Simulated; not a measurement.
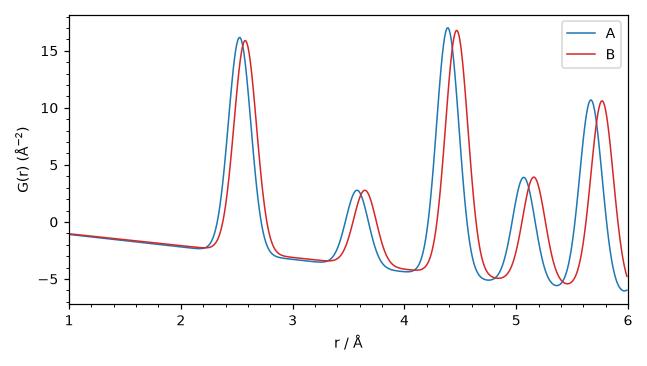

Computed X-ray G(r), with each pair weighted by the product of the atomic numbers (X-ray weights at Q = 0) and a uniform peak width σ = 0.10 Å. There is no Q-range truncation. Both curves are of Co in space group Fm-3m, for two cells of different size. A: the input geometry of an electronic-structure calculation (not necessarily at equilibrium); B: the input geometry of an electronic-structure calculation (not necessarily at equilibrium).

**How does the volume of B compare with that of A?**

Cell B is larger: the volume of B is 5.4 % above that of A (11.50 and 12.13 Å³ per atom), a mean linear change of 1.8 %. The shortest distance is 2.534 Å in A and 2.579 Å in B.

**Give both cells.**

Cell A: a = 3.584 Å, b = 3.584 Å, c = 3.584 Å, α = 90.00°, β = 90.00°, γ = 90.00°
Cell B: a = 3.647 Å, b = 3.647 Å, c = 3.647 Å, α = 90.00°, β = 90.00°, γ = 90.00°

Cost: of two timed runs behind this (inputs of 2 atoms), the shorter needed 14 s of wall time and the longer 22 s, on 4 threads of Arm Neoverse V2 or Intel Xeon Platinum 8488C (Sapphire Rapids). The hosts were shared, and the program was a development build.
